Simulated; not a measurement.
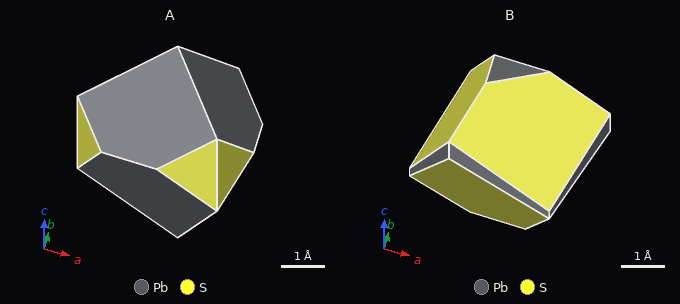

Computed Voronoi cells of the 2 sites of this structure, drawn to one scale and in one orientation; each face has the colour of the neighbour behind it.

PbS, space group P6_3mc (No. 186), a = 4.068 Å, b = 4.068 Å, c = 7.313 Å, α = 90.00°, β = 90.00°, γ = 120.00°

```csv
site,Wyckoff,x,y,z
Pb,2a,0.0000,0.0000,0.9745
S,2b,0.3333,0.6667,0.2047
```

Origin: the geometry relaxed with DFT PBEsol, scalar-relativistic, plane waves, PAW.

> Which cell belongs to which site?

A is S (12 faces above 1 % of the solid angle, 26.7 Å³, mostly facing Pb); B is Pb (14 faces above 1 % of the solid angle, 25.7 Å³, mostly facing S).
